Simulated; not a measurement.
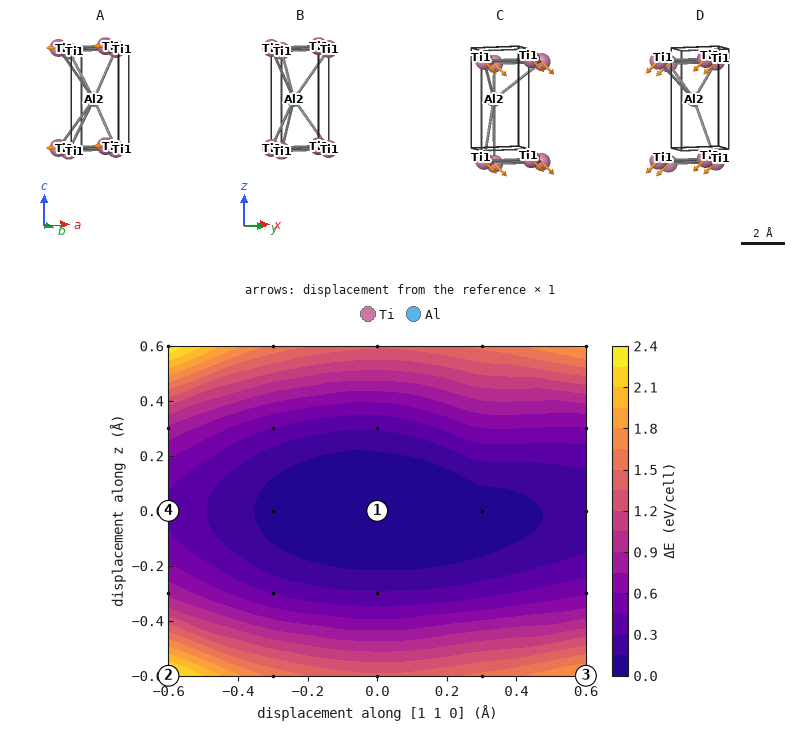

A scan of a crystal of TiAl (P-6m2): Ti1 (one in each cell of 2 atoms) is moved over the plane of the Cartesian directions [1 1 0] and z, all else fixed. The map is interpolated between the computed points (dots). The frames are shuffled; each belongs to one numbered point. A ball-and-stick model of the cell of the calculation, seen nearly along the normal of the scanned plane. Orange arrows: displacements from the reference.

All numbers below come from DFT PBEsol, scalar-relativistic, plane waves, PAW. Set-up: plane-wave cutoff 420 eV; k-point mesh 18 × 18 × 10; occupations gaussian; smearing width 0.15 eV; no spin polarisation. Energies (free energies at the smearing named) are counted from the cell as listed in its source, which wasn't relaxed.

**Which frame belongs to which numbered point?**

Point 1 is frame B, at (0.00, 0.00) and 0.00 eV/cell; 2 is frame D, at (−0.60, −0.60) and 2.38 eV/cell; 3 is frame C, at (0.60, −0.60) and 1.85 eV/cell; 4 is frame A, at (−0.60, 0.00) and 0.42 eV/cell. In pairs of (displacement along [1 1 0] (Å); displacement along z (Å)): the lowest computed point lies at (0.00, 0.00) (0.00 eV/cell), the highest at (−0.60, −0.60), (−0.60, 0.60) (2.38 eV/cell).  Over the ranges scanned the energy rises more along the second axis, the displacement along z.

Timing: 14 of the runs behind this (PBEsol single point; inputs of 2 atoms) took 21 s to 2.4 min of wall time each (median 86 s), on one thread of Intel Xeon at 2.5 GHz (Skylake/Cascade Lake). Launch command: `dft run input.yaml --threads 1 --pin off --max-ram 2560MiB --backend cpu --events-out ev --progress --plain --runs-dir out`. The hosts were shared, and the program was a development build.
